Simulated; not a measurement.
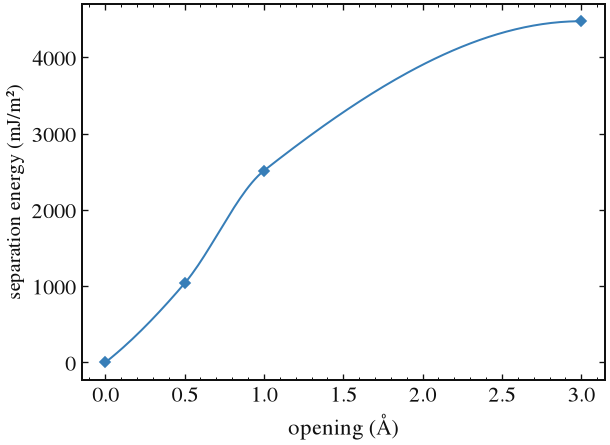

The picture above shows the separation energy against opening for Ni, space group Fm-3m (No. 225).

Structure:
```
CELL_PARAMETERS angstrom
-1.75926 -1.75926 0.00000
1.75926 -1.75926 0.00000
0.00000 0.00000 10.55556
ATOMIC_POSITIONS crystal
Ni 0.00000 0.00000 0.91665
Ni 0.50000 0.50000 0.08332
Ni 0.00000 0.00000 0.24998
Ni 0.50000 0.50000 0.41665
Ni 0.00000 0.00000 0.58332
Ni 0.50000 0.50000 0.74998
```

Calculation: rigid opening of a crystal across a plane by lengthening cell vector c along the normal, one cut a cell, unrelaxed, by plane-wave density functional theory with PAW datasets, free energies less that of the undisturbed cell; scalar-relativistic. Level: PBE, collinear spin.

wave cutoff 420 eV; k mesh 23×23×6; occupations Gaussian; smearing width 0.15 eV; k shift (0, 0, 0) (mesh steps); start relaxed; height of the cut 0 (fraction of cell vector c).

From this curve and the settings, what does the calculation give for the traction and total moment at the same points?

The traction goes from −0.11 GPa at opening 0.0 Å to 1.37 GPa at 3.0 Å, not monotonically, with a high of 30.98 GPa at 0.5 Å. The total moment rises from 3.805 μB/cell at opening 0.0 Å to 4.032 μB/cell at 3.0 Å.

```json
{"opening (Å)": "0.0", "traction (GPa)": "-0.11", "total moment (μB/cell)": "3.805"}
{"opening (Å)": "0.5", "traction (GPa)": "30.98", "total moment (μB/cell)": "3.881"}
{"opening (Å)": "1.0", "traction (GPa)": "25.72", "total moment (μB/cell)": "3.951"}
{"opening (Å)": "3.0", "traction (GPa)": "1.37", "total moment (μB/cell)": "4.032"}
```

Note: state may not be the lowest.

Cost: 4 of the runs behind this (PBE single point; inputs of 6 atoms) took 1.9 to 4.2 min of wall time each, on 2 threads of Intel Xeon Platinum 8375C (Ice Lake). Launch command: `dft run input.yaml --threads 2 --pin off --max-ram 5120MiB --backend cpu --events-out ev --progress --plain --runs-dir out`. The hosts were shared, so the times are rough. The program was a development build.
